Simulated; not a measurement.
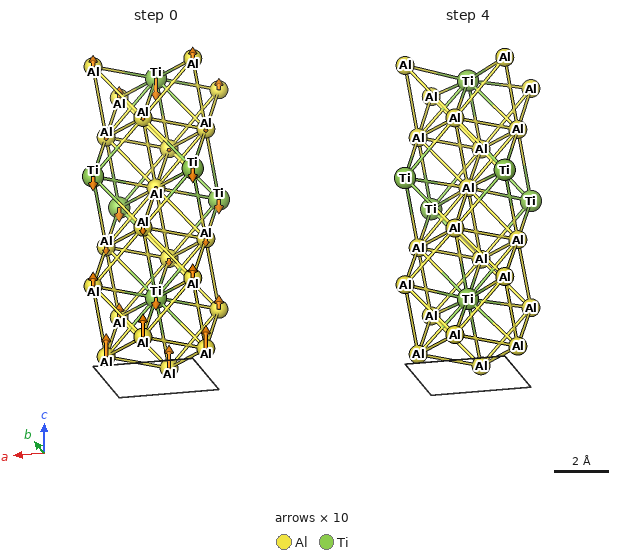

The structure of a slab of composition TiAl₃ (cut from the I4/mmm phase) before (left) and after (right) a relaxation, at one scale. The orange arrows give the displacements, 10 times their true length.

The picture is a ball-and-stick view of the cell of the calculation, outlined in the plane, without the vacuum, seen from a free direction.

Case: (0 0 1) slab, atoms relaxed. The slab is the (0 0 1) face of TiAl3.

Computed with DFT PBE, scalar-relativistic, plane waves, PAW.

The input:
```yaml
crystal:
  lattice:
    - [3.8453468587, 0.0, 0.0]
    - [0.0, 3.8453468587, 0.0]
    - [0.0, 0.0, 25.7785119906]
  atoms:
    - { symbol: Al, position: [0.5, 0.0, 0.2909399892] }
    - { symbol: Al, position: [0.0, 0.5, 0.2909399892] }
    - { symbol: Ti, position: [0.5, 0.5, 0.3745639935] }
    - { symbol: Al, position: [0.0, 0.0, 0.3745639935] }
    - { symbol: Al, position: [0.0, 0.5, 0.4581879978] }
    - { symbol: Al, position: [0.5, 0.0, 0.4581879978] }
    - { symbol: Ti, position: [0.0, 0.0, 0.5418120022] }
    - { symbol: Al, position: [0.5, 0.5, 0.5418120022] }
    - { symbol: Al, position: [0.5, 0.0, 0.6254360065] }
    - { symbol: Al, position: [0.0, 0.5, 0.6254360065] }
    - { symbol: Ti, position: [0.5, 0.5, 0.7090600108] }
    - { symbol: Al, position: [0.0, 0.0, 0.7090600108] }
basis:
  ecutwfc: 420
kpoints:
  mp_grid: { grid: [9, 9, 1] }
hamiltonian:
  xc: pbe
scf:
  occupations: { method: gaussian, width: 0.1 }
output:
  forces: true
  eigenvalues: true
  write_density: true
  write_potential: true
  elf: true
  volumetric_format: npy
relax:
  adjacent_minimum: "off"
  f_tol: 0.02
  max_steps: 60
efield:
  axis: 3
  dipole_correction: true
  ramp_width: 0.04
```

Run as
```bash
dft run input.yaml --threads 1 --pin off --max-ram 2560MiB --backend cpu --events-out ev --progress --plain --runs-dir out
```

Q: Describe what moved and what it gained.

A: Over 4 geometry steps the energy falls by 74.7 meV per cell of the calculation. Largest force component: 0.55 eV/Å at the start, 0.0018 eV/Å at the end. The largest moves relative to the layer's centre, 0.093 Å, are those of Al1, Al2 and Ti11. Al1 goes along the normal (+c). By element the largest moves are Al 0.093 Å, Ti 0.093 Å. The cell stays as it was. Some distances before and after: Al1–Ti3 2.889 → 2.782 Å, Al4–Al5 2.889 → 2.821 Å, Al10–Ti11 2.889 → 2.832 Å, Al10–Al12 2.889 → 2.937 Å. Cost: 2.2 min on 1 thread of Oxide Virtual Turin-like Processor (Zen 5), with other jobs on the host, peak memory 0.62 GiB.
